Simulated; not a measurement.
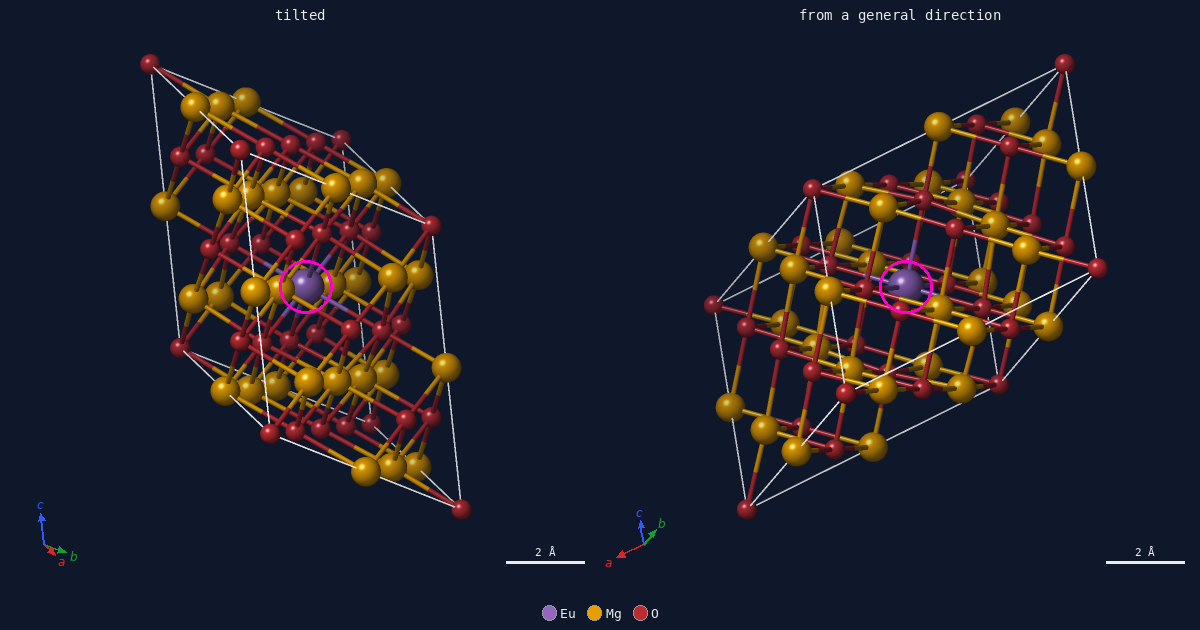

The crystal in a ball-and-stick representation, seen slightly off an axis and from a general direction. The wireframe shows the supercell. The host is MgO, in a cell of 32 sites, and the cell is neutral. A ring marks the defect's site.

Spot the defect.

Answer. Europium on a magnesium site (a substitutional impurity). It is bonded to six O in an octahedral arrangement at about 2.3 Å.

The atoms were relaxed in the host's cell with DFT PBE+U, scalar-relativistic, plane waves, PAW.

Timing: the PBE+U relaxation behind this took 32 s (wall time) on 8 threads of Intel Xeon at 2.5 GHz (Skylake/Cascade Lake). Shared machine; development build.
